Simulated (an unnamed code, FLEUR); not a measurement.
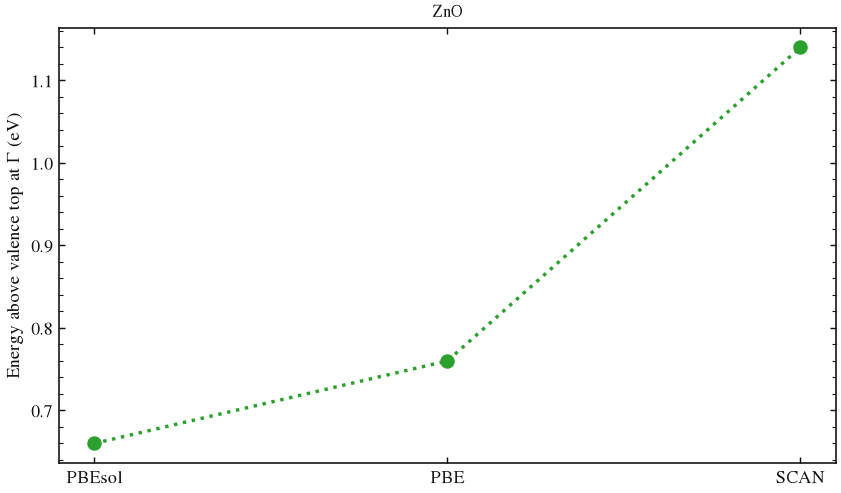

Lowest conduction level at Γ, counted from the valence-band top at Γ, by several methods on one cell of wurtzite ZnO, space group P6_3mc, 4 atoms in the cell, volume scaled by a factor 1.04; a = 3.292 Å, c = 5.274 Å (hexagonal axes). All runs are without spin-orbit coupling and carry no moments.

| method | program | Γ (eV) |
| --- | --- | --- |
| PBEsol | unnamed-code LAPW | 0.66 |
| PBE | unnamed-code LAPW | 0.76 |
| SCAN | FLEUR | 1.14 |

### What does r2SCAN give? It was run as: r2SCAN, all-electron LAPW, 9×9×5 k mesh, Fermi-Dirac smearing of 0.05 eV (unnamed code).

A meta-GGA of this kind opens the gap over the LDA and GGA values shown, the highest of which is 0.76 eV (PBE) at Γ. r2SCAN gives 1.19 eV at Γ, which is +0.43 eV from PBE at Γ.

### How do the methods rank at Γ?

From low to high: PBEsol 0.66, PBE 0.76, SCAN 1.14, r2SCAN 1.19 eV. Too close to rank are SCAN against r2SCAN (different programs).

Settings. PBEsol: all-electron LAPW, 9×9×5 k mesh, Fermi-Dirac smearing of 0.05 eV (unnamed code). PBE: all-electron LAPW, 9×9×5 k mesh, Fermi-Dirac smearing of 0.05 eV (unnamed code). SCAN: all-electron, 9×9×5 k mesh, Fermi-Dirac smearing of 0.05 eV (FLEUR).

These are four of the 11 methods that were run on this cell. The runs come from different programs, which adds differences of its own. LDA, GGA and most meta-GGA functionals understate gaps. SCAN: the meta-GGA is that of a development version, with a GGA for the radial functions and cores and without core tails.

Wall-clock times with 4 atoms in the input: r2SCAN single point in the unnamed code, 14 s on 2 threads; PBEsol single point in the unnamed code, 21 s on 2 threads; PBE single point in the unnamed code, 28 s on 2 threads. They ran on various AMD EPYC, Arm Neoverse and Intel Xeon processors. The times give a sense of scale, and aren't a controlled comparison. The hosts were shared, so the times are rough. The unnamed code was a development build.
